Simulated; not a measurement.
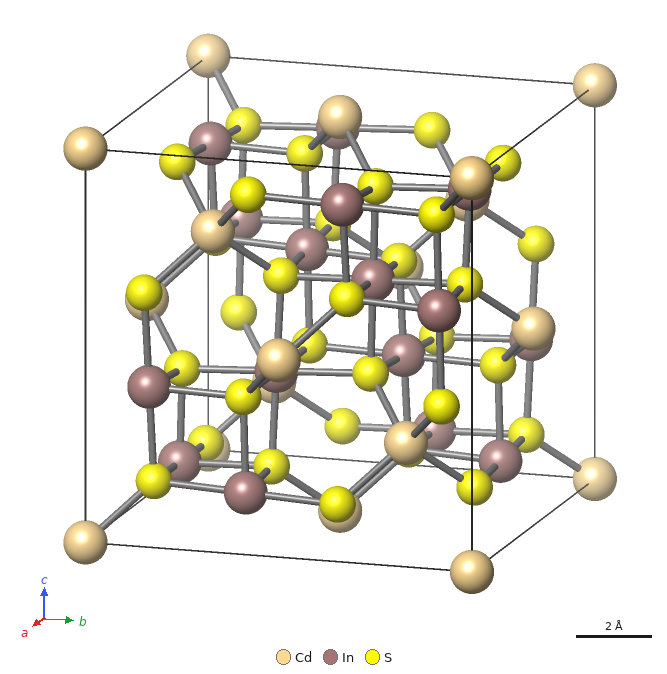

Structure drawing (ball-and-stick), viewed slightly off an axis. Lines trace the edges of the conventional unit cell.

Pairs joined by sticks: Cd–S up to 3.21 Å, In–S up to 3.21 Å (cut-off distances).

The composition is CdIn₂S₄.

### Identify the structure type.

Spinel.

### To which atoms is each S bonded?

Each S has three In and one Cd (about 2.6 Å to In, 2.5 Å to Cd).

### Does the bonding give isolated units, chains, sheets or a framework?

The bonds build a three-dimensional framework.

The structure was taken from a structure as deposited in the Crystallography Open Database. Earlier steps of the study may have refined or changed the cell and positions. It was set up as input for a calculation with the program.

Timing: the run behind this (14 atoms in its input) was stopped at its time limit after 3.8 min of wall time on 4 threads of Arm Neoverse V1, with a peak memory of 5.1 GiB. The host was shared with other jobs. The program was a development build.
